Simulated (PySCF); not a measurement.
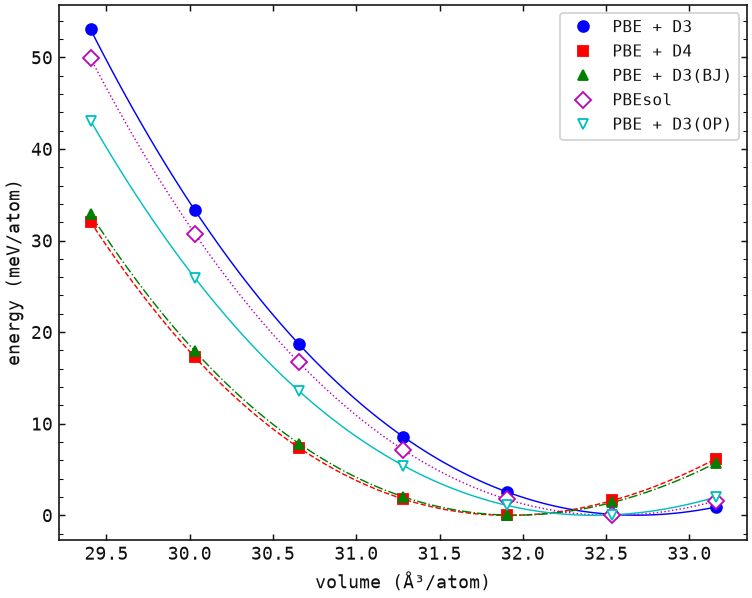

The plot gives the computed energy against volume, with one curve for each functional, for SnTe (space group Fm-3m).

How it was computed, with PySCF 2.14.0: periodic DFT in Gaussian orbitals, no spin polarisation; energies at scaled volumes of the given cell, shape and fractions fixed, counted from the fit's minimum, third-order Birch-Murnaghan fit. All runs: no spin polarisation.

- occupations: Fermi–Dirac
- smearing width: 0.05 eV
- potentials: DZVP MOLOPT SR/GTH PBE
- density cutoff: 50 Ha

Settings that differ: PBE + D3: k mesh 6×6×6; PBE + D4: k mesh 6×6×6; PBE + D3(BJ): k mesh 6×6×6; PBEsol: k mesh 7×7×7; PBE + D3(OP): k mesh 6×6×6.

The numbers behind the figure:

PBE + D3:
| volume (Å³/atom) | energy (meV/atom) |
| --- | --- |
| 29.40 | 53.05 |
| 30.03 | 33.33 |
| 30.66 | 18.69 |
| 31.28 | 8.57 |
| 31.91 | 2.53 |
| 32.53 | 0.10 |
| 33.16 | 0.88 |

PBE + D4:
| volume (Å³/atom) | energy (meV/atom) |
| --- | --- |
| 29.40 | 32.02 |
| 30.03 | 17.29 |
| 30.66 | 7.37 |
| 31.28 | 1.76 |
| 31.91 | −0.01 |
| 32.53 | 1.62 |
| 33.16 | 6.16 |

PBE + D3(BJ):
| volume (Å³/atom) | energy (meV/atom) |
| --- | --- |
| 29.40 | 32.89 |
| 30.03 | 17.95 |
| 30.66 | 7.83 |
| 31.28 | 2.00 |
| 31.91 | 0.00 |
| 32.53 | 1.39 |
| 33.16 | 5.69 |

PBEsol:
| volume (Å³/atom) | energy (meV/atom) |
| --- | --- |
| 29.40 | 49.88 |
| 30.03 | 30.74 |
| 30.66 | 16.68 |
| 31.28 | 7.16 |
| 31.91 | 1.74 |
| 32.53 | 0.00 |
| 33.16 | 1.57 |

PBE + D3(OP):
| volume (Å³/atom) | energy (meV/atom) |
| --- | --- |
| 29.40 | 43.07 |
| 30.03 | 25.94 |
| 30.66 | 13.56 |
| 31.28 | 5.42 |
| 31.91 | 1.07 |
| 32.53 | 0.06 |
| 33.16 | 1.97 |

Run times: of two timed runs behind this (inputs of 2 atoms), the shorter needed 5.9 min of wall time and the longer 8.3 min, on 2 to 4 threads of Arm Neoverse V2 or Intel Xeon Platinum 8259CL (Skylake/Cascade Lake). The hosts were shared, so the times are rough.
